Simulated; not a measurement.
Take the following structure.

```
Na Cl
1.0
     4.00470    0.00000    0.00000
     0.00000    5.66350    0.00000
     0.00000    0.00000    4.00470
Na Cl
2 2
Direct
  0.00000 0.00000 0.00000
  0.50000 0.50000 0.50000
  0.50000 0.00000 0.47191
  0.00000 0.50000 0.97191
```

### Say what kind of structure these coordinates give.

Composition: NaCl. Space group: Imm2 (No. 44). Lattice: body-centred orthorhombic. Cell content 2 Na, 2 Cl; Z = 2. Na is surrounded by six Cl in an octahedral arrangement at 2.75 to 2.91 Å. The coordination shell of Cl holds six Na in an octahedral arrangement at 2.75 to 2.91 Å. The bonds build a three-dimensional framework.

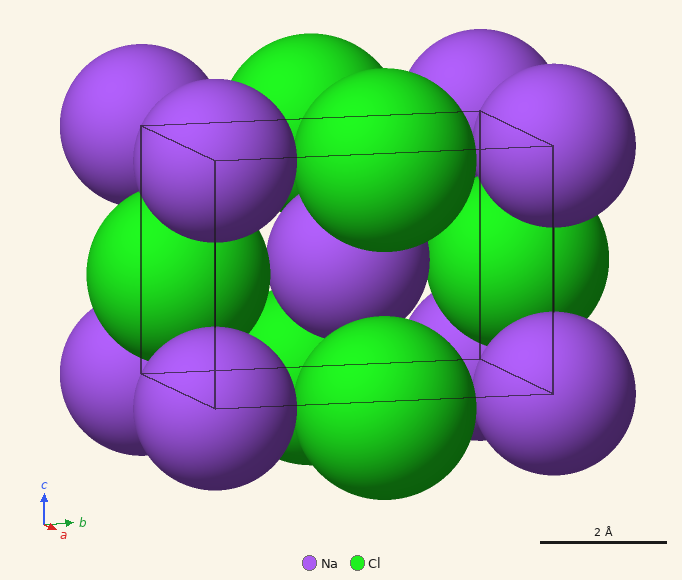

This space-filling model is shown slightly off an axis. The outline marks the conventional unit cell.

The cell started as a measured structure from the Crystallography Open Database. The cell was then strained or its atoms displaced on purpose. An electronic-structure calculation with the program was run on it.

Timing: the PBE single point behind this (2 atoms in its input) took 5.1 s (wall time) on one thread of Arm Neoverse V2, with a peak memory of 0.34 GiB. The host was shared, so the time is rough. The program was a development build.
